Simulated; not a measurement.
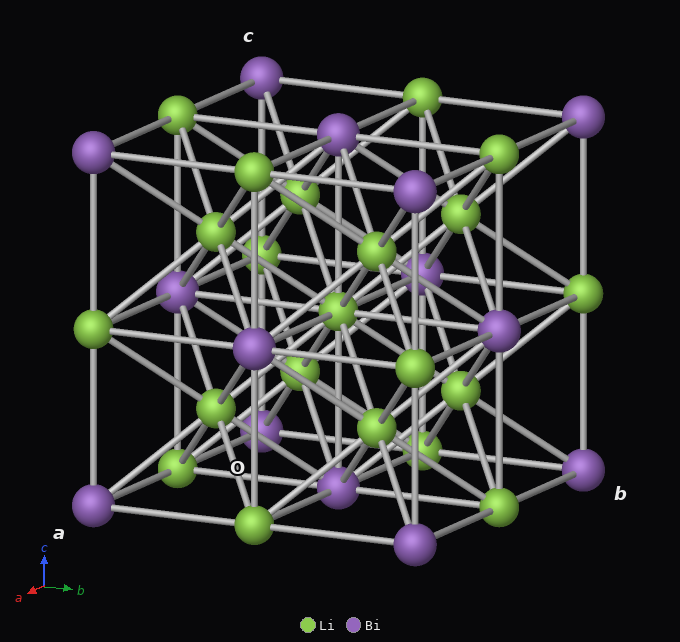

For Li3Bi, the end point of a relaxation with the program, DFT PBEsol, scalar-relativistic, plane waves, PAW: one unit cell is drawn above. All values are computed from the atomic coordinates in the standard setting (tolerance 0.002 Å).

```cif
data_structure
_symmetry_space_group_name_H-M 'P 1'
_symmetry_Int_Tables_number 1
_cell_length_a 6.6527
_cell_length_b 6.6527
_cell_length_c 6.6527
_cell_angle_alpha 90.000
_cell_angle_beta 90.000
_cell_angle_gamma 90.000
_cell_volume 294.43
loop_
_atom_site_label
_atom_site_type_symbol
_atom_site_fract_x
_atom_site_fract_y
_atom_site_fract_z
_atom_site_occupancy
Li1 Li 0.25000 0.25000 0.75000 1
Li2 Li 0.50000 0.00000 0.00000 1
Li3 Li 0.25000 0.75000 0.75000 1
Bi1 Bi 0.00000 0.00000 0.00000 1
Li4 Li 0.25000 0.75000 0.25000 1
Li5 Li 0.50000 0.50000 0.50000 1
Li6 Li 0.25000 0.25000 0.25000 1
Bi2 Bi 0.00000 0.50000 0.50000 1
Li7 Li 0.75000 0.25000 0.25000 1
Li8 Li 0.00000 0.00000 0.50000 1
Li9 Li 0.75000 0.75000 0.25000 1
Bi3 Bi 0.50000 0.00000 0.50000 1
Li10 Li 0.75000 0.75000 0.75000 1
Li11 Li 0.00000 0.50000 0.00000 1
Li12 Li 0.75000 0.25000 0.75000 1
Bi4 Bi 0.50000 0.50000 0.00000 1
```

What is its point group?

m-3m (Oh), order 48, cubic system: three fourfold axes, four threefold axes, six twofold axes, nine mirror planes, an inversion centre.

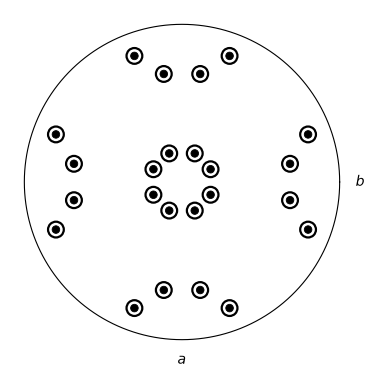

Stereographic projection: filled dots lie in the upper hemisphere, open rings in the lower. The poles are one general form. The c axis points at the viewer.

What does this class allow?

Class m-3m is centrosymmetric, so neither piezoelectric nor pyroelectric; it is not chiral. Its Laue class is m-3m.

Time and hardware: a run of the PBEsol cell relaxation behind this (4 atoms in its input) took 4.1 s on 4 threads of Arm Neoverse V1, with a peak memory of 0.4 GiB. Launch command: `dft run input.yaml --threads 4 --pin off --max-ram 9216MiB --backend cpu --events-out ev --progress --plain --runs-dir out`. The host was shared with other jobs. The program was a development build.
